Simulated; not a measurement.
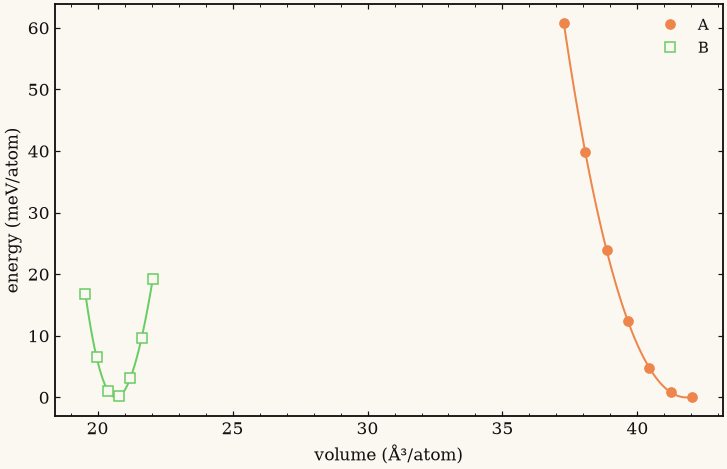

The figure compares two calculations of the energy against volume, each curve from its own zero. The first is for BaTe, space group Fm-3m (No. 225).

The cell holds 2 atoms.

How it was computed, with an electronic-structure code: all-electron LAPW DFT, no spin polarisation; energies at scaled volumes of the given cell, shape and fractions fixed, counted from the fit's minimum, third-order Birch-Murnaghan fit. Level: PBEsol.

- k mesh: 7×7×7
- occupations: Fermi–Dirac
- smearing width: 0.05 eV
- potentials: all electron LAPW, scalar relativistic
- program settings: basis error eV/atom 0.0005

In the second, Te is replaced by O on all its sites, which gives BaO in the same structure.

### Which of A and B is the second calculation, and what did the change do?

B. The equilibrium volume falls from 41.81 to 20.68 Å³/atom (−51 %) and the bulk modulus rises from 32.1 to 77.7 GPa (+142 %).

V0 and the bulk modulus come from third-order Birch–Murnaghan fits.

Of two timed runs behind this (PBEsol equation of state; inputs of 2 atoms), the shorter took 48 s of wall time and the longer 51 s, on one thread of AMD EPYC 7R43 (Zen 3) or Arm Neoverse V2. The hosts were shared, so the times are rough. The program was a development build.
